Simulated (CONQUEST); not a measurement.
# Band-structure run, with input and output: TiRh

The run: band-structure run of TiRh (Pm-3m, 2 atoms in the cell). Method and program: Kohn-Sham DFT of a periodic cell, LDA, PseudoDojo NC LDA, no spin polarisation (CONQUEST 1.3).

The structure derives from a Materials Project entry. It belongs to a series of runs on one base structure; here: volume scaled by 1.15.

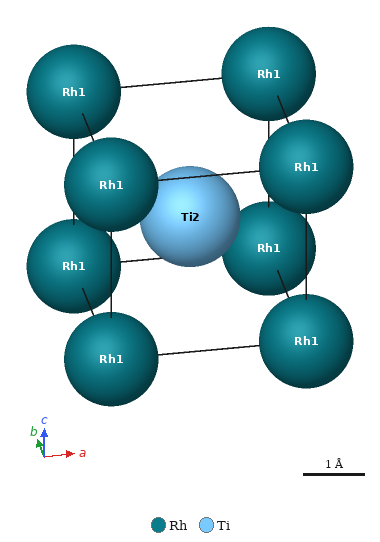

**Figure 1.** The structure as given in the input (spheres-only view of the cell of the calculation, seen at an oblique angle; atoms are numbered from 1 in the order of the input).

**Results in brief**

```tsv
quantity	value
outcome	converged
space group (tolerance 0.01 Å)	Pm-3m (221)
electrons treated	29
Fermi energy of the self-consistent step	−6.503 eV
gap on the band path	0.00 eV
hardware	1 thread of Intel Xeon (Sapphire Rapids), 16 GiB of memory available, shared host
wall time	9.8 s
peak memory	0.33 GiB
```

**Notes**

Points of doubt noted for this run: small atomic basis.

**Input**
```
IO.Title TiRh
IO.Coordinates coords.dat
IO.FractionalAtomicCoords T
IO.Iprint 2
IO.Iprint_init 1
General.NumberOfSpecies 2
General.PseudopotentialType hamann
AtomMove.TypeOfRun static
AtomMove.FullStress T
Grid.GridCutoff 150
DM.SolutionMethod diagon
Diag.MPMesh F
Diag.kT 0.00183747
minE.SCTolerance 1e-6
Diag.SmearingType 1
Diag.MPOrder 2
SC.MaxIters 100
minE.SelfConsistent F
General.LoadRho T
Diag.KspaceLines T
Diag.NumKptLines 6
Diag.NumKpts 10
IO.writeDOS T
%block ChemicalSpeciesLabel
1 102.910 Rh
2 47.880 Ti
%endblock
%block Diag.KpointLines
0.000000 0.000000 0.000000
0.000000 0.500000 0.000000
0.000000 0.500000 0.000000
0.500000 0.500000 0.000000
0.500000 0.500000 0.000000
0.000000 0.000000 0.000000
0.000000 0.000000 0.000000
0.500000 0.500000 0.500000
0.500000 0.500000 0.500000
0.000000 0.500000 0.000000
0.500000 0.500000 0.000000
0.500000 0.500000 0.500000
%endblock
```

Launch command:
```bash
Conquest (self-consistent run, then this one in the same folder)
```

**Log**
```
Simulation cell dimensions:     6.1676 a0 x     6.1676 a0 x     6.1676 a0

      Atomic coordinates (a0)
         Atom         X         Y         Z  Species
            1    0.0000    0.0000    0.0000        1
            2    3.0838    3.0838    3.0838        2
    Using
        This calculation includes non-local pseudopotentials,
         with a maximum core radius of      8.12936695

    Job title: TiRh
    Job to be run: static calculation

    Ground state search:
      Support functions represented with PAO basis
      1:1 PAO to SF mapping
      Non-spin-polarised electrons
      Solving for the K matrix using diagonalisation
      Using order  2 Methfessel-Paxton smearing

    Integration grid size:     36 x   36 x   36

    Integration grid spacing:  0.171 a0 x 0.171 a0 x 0.171 a0

    Number of species:  2
    --------------------------------------------------------
    |   #  mass (au)  Charge (e)  SF Rad (a0)  NSF  Label  |
    --------------------------------------------------------
    |   1    102.910      17.000        7.881   16  Rh     |
    |   2     47.880      12.000        8.395   16  Ti     |
    --------------------------------------------------------

    LibXC version:  6. 2. 2
    Using the LDA functional Slater exchange
    Using the LDA functional Perdew & Wang

           radial cut-off to be used is taken to be max PAO cut-off radius for this species:    7.659406

           greatest ang. mom. for making density from PAOs:  2

           radial cut-off to be used is taken to be max PAO cut-off radius for this species:    8.129367

           greatest ang. mom. for making density from PAOs:  2
    Minimum blocs/proc is      729. Maximum blocs/proc is      729
    set_atom_dens: In set_atomic_density, electrons :      29.000000000000
 matrix_size & matrix_size_padH =           32          32

    Screened ion int: energy:    -140.164139913635 Ha

          Harris-Foulkes Energy            :      -176.668858593769301 Ha
          GroundState Energy (kT --> 0)    :      -176.668838429534333 Ha
          Free Energy (E-TS)               :      -176.668831708122667 Ha
          DFT Total Energy                 :      -176.172798467864141 Ha
          Total number of electrons        :        29.000031185819264
      | Number of electrons      =        29.000031
      |* band energy as 2Tr[K.H] =       -35.809409192145417 Ha
      |  screened ion-ion energy =      -140.164139913634642 Ha
      |  Ha correction           =         1.431672933798191 Ha
      |  XC correction           =        -2.126982421787448 Ha
      | GS Energy with kT -> 0   =      -176.668838429534333 Ha
      | Free Energy as E-TS      =      -176.668831708122667 Ha
      |* Harris-Foulkes energy   =      -176.668858593769301 Ha
      |* DFT total energy        =      -176.172798467864141 Ha
      |  estimated accuracy      =        -0.496060125905160 Ha
    get_E_and_F: Change in energy during last step of electronic optimisation:  0.00000E+00

    BIBLIOGRAPHY: Please consider citing the following references in the conquest.bib file

    CONQUEST:         Bowler2002pt, Miyazaki2004, Nakata2020
    Basis:            Bowler2019
    DM:               Bowler:2006xr
    Pseudopotentials: Hamann2013, Bowler2019
    XC references from LibXC:
      P. A. M. Dirac.,  Math. Proc. Cambridge Philos. Soc. 26, 376 (1930)
```

**File coords.dat**
```
    6.1676212122     0.0000000000     0.0000000000
    0.0000000000     6.1676212122     0.0000000000
    0.0000000000     0.0000000000     6.1676212122
2
  0.0000000000   0.0000000000   0.0000000000 1 T T T
  0.5000000000   0.5000000000   0.5000000000 2 T T T
```
